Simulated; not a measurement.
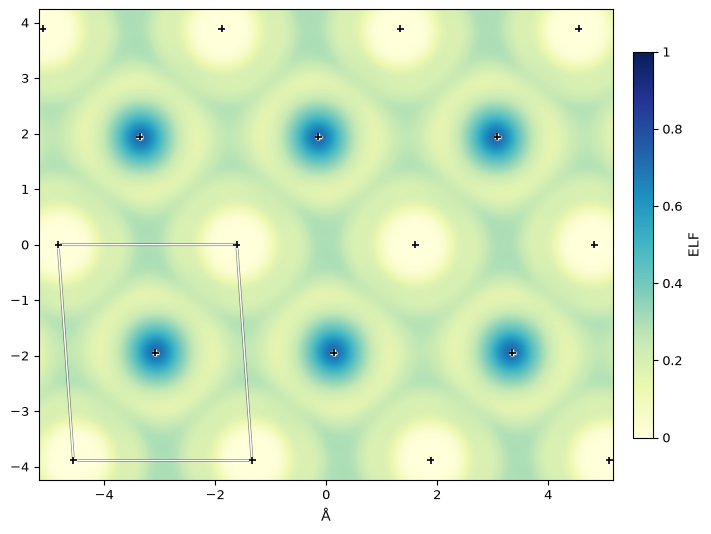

The ELF on a plane through atoms (crosses mark nuclei in the plane).

All numbers below come from DFT r2SCAN, scalar-relativistic, plane waves, PAW.

Candidates:
A. ZnNi, a = 2.76 Å, b = 2.75 Å, c = 3.22 Å, α = 90.00°, β = 95.72°, γ = 90.00°. Space group P2/m; changed on purpose from its base cell (strain -0.1000 x Voigt [0, 0, 0, 0, 1, 0], atoms carried along); computed pressure about −6 GPa in this cell; computed without spin polarisation.
B. HfH2, a = 3.39 Å, b = 3.39 Å, c = 4.11 Å, α = 90.00°, β = 90.00°, γ = 90.00°. Space group I4/mmm; changed on purpose from its base cell (volume × 0.91, shape and atoms relaxed); computed pressure about 17 GPa in this cell.

Q: Which system is this?

A: Candidate A: ZnNi on the (11̄0) plane of the conventional cell, which holds Zn and Ni. Zn–Ni (2.44 Å): the ELF is about 0.25 at the midpoint (no shared electron pair shows on this line). Zn–Ni (2.61 Å): the ELF is about 0.25 at the midpoint (no shared electron pair shows on this line).

Wall time of the runs: r2SCAN fixed-volume relaxation (3 atoms), 59 s; r2SCAN single point (2 atoms), 2.4 min. They ran on one thread of Arm Neoverse V1. Each time covers all that its run computed. The hosts were shared, so the times are rough. The program was a development build.
